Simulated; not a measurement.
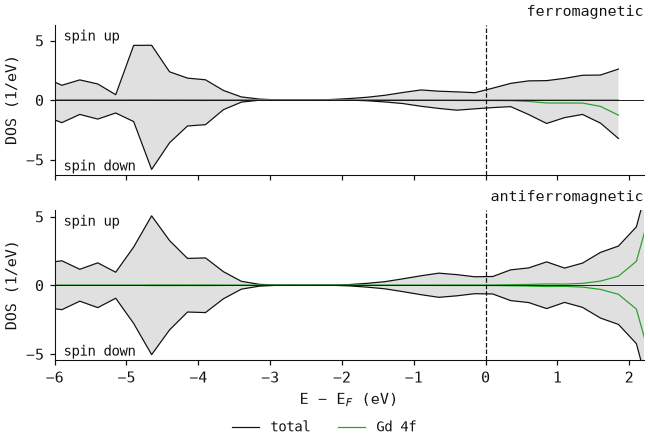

Spin-resolved densities of states of GdSe, space group Fm-3m (No. 225), 4 atoms in the cell, a database entry, rescaled, in two magnetic states on the same cell (spin down negative; each from its own Fermi level). DFT with PBE, PAW plane waves, Ueff = 6.54 eV on Gd f, spin-polarised, 3×6×6 k mesh, 420 eV cutoff.

**How does the magnetic order change the electronic structure?**

Ferromagnetic: net moment 14.3 μB, local moments 14.5 μB in all, metal; antiferromagnetic: net moment 0.0 μB, local moments 14.8 μB in all, metal.

**Which of these states is lowest in energy?**

The antiferromagnetic one; the ferromagnetic state lies 15 meV an atom higher. Other orders weren't compared here.

Spin-orbit coupling is left out, which matters for Gd.

Of two timed runs behind this (inputs of 4 atoms), the shorter took 2.7 min of wall time and the longer 3 min, on one thread (processor not recorded). The program was a development build.
